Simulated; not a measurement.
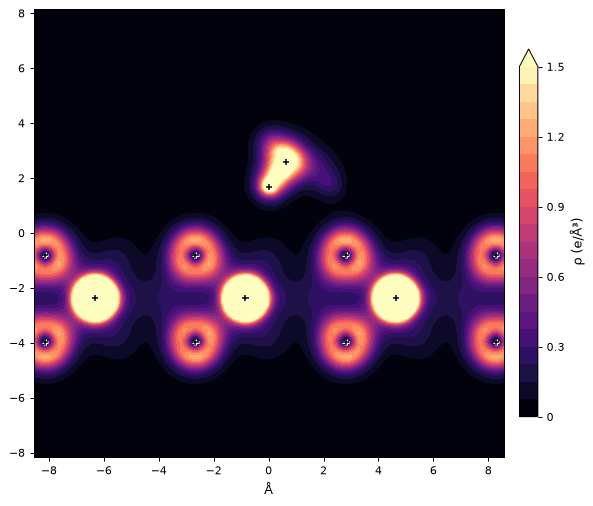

The valence electron density on a plane through atoms (crosses mark nuclei in the plane).

These are results of DFT PBE+D3(BJ), scalar-relativistic, plane waves, PAW, not measurements.

Candidates:
A. TiCl3, a = 6.21 Å, b = 6.21 Å, c = 5.65 Å, α = 90.00°, β = 90.00°, γ = 120.00°. Space group P6₃/mcm; spin-polarised.
B. W2CS4 (slab), a = 3.16 Å, b = 3.16 Å, c = 28.18 Å, α = 90.00°, β = 90.00°, γ = 120.00°. The program warned that a starting moment wasn't kept; spin-polarised, but the moments vanished.
C. H6W9C2S18O2 (slab), a = 9.47 Å, b = 9.47 Å, c = 24.79 Å, α = 90.00°, β = 90.00°, γ = 120.00°. 

Which system is this?

Answer. Candidate C: H6W9C2S18O2 on the (110) plane of the calculation cell, a cut from vacuum to vacuum, which holds S, W, C and H. C–H (1.11 Å): ρ at the midpoint is about 2 e/Å³.

Run times: 3 timed runs behind this (inputs of 7 to 37 atoms) needed 23 s to 3.7 min of wall time each, on 2 to 4 threads of AMD EPYC (Zen 3) or Intel Xeon 6975P-C (Granite Rapids). The hosts were shared, and the program was a development build.
